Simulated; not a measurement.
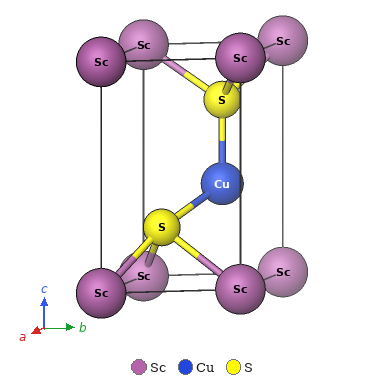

System: ScCuS₂, space group P3m1 (No. 156). The picture shows the conventional cell.

The cell holds 4 atoms.

Method: volume and cell lengths of one structure relaxed by several density functionals; plane waves with PAW datasets, Γ-centred k mesh. All runs: no spin polarisation.

occupations Gaussian; smearing width 0.02 eV.

The space group named is that of the starting cell.

Describe the result: the volume by functional. The cases: LDA; PBE; PBE+D3(BJ).

LDA gives 16.96 Å³/atom, PBE+D3(BJ) 17.61 Å³/atom and PBE 18.36 Å³/atom.

```
functional  volume (Å³/atom)  gap on the k mesh (eV)
       LDA             16.96                   0.707
       PBE             18.36                   0.904
PBE+D3(BJ)             17.61                   0.846
```

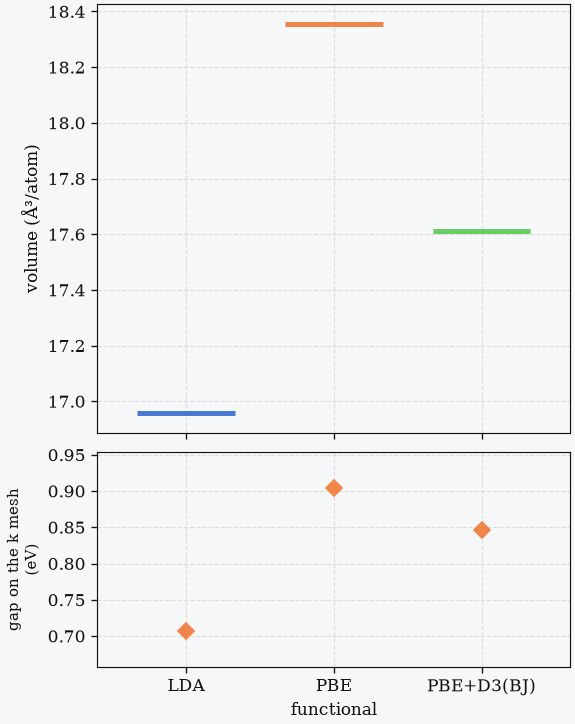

Limits of the calculation: odd k mesh can miss points on the zone edge.

Wall times with 4 atoms in the input, where recorded: PBE cell relaxation, 1.7 min; PBE+D3(BJ) cell relaxation, 2 min; LDA cell relaxation, 2.2 min. They ran on one thread of Arm Neoverse V1. Each time covers all that its run computed. The hosts were shared, and the program was a development build.
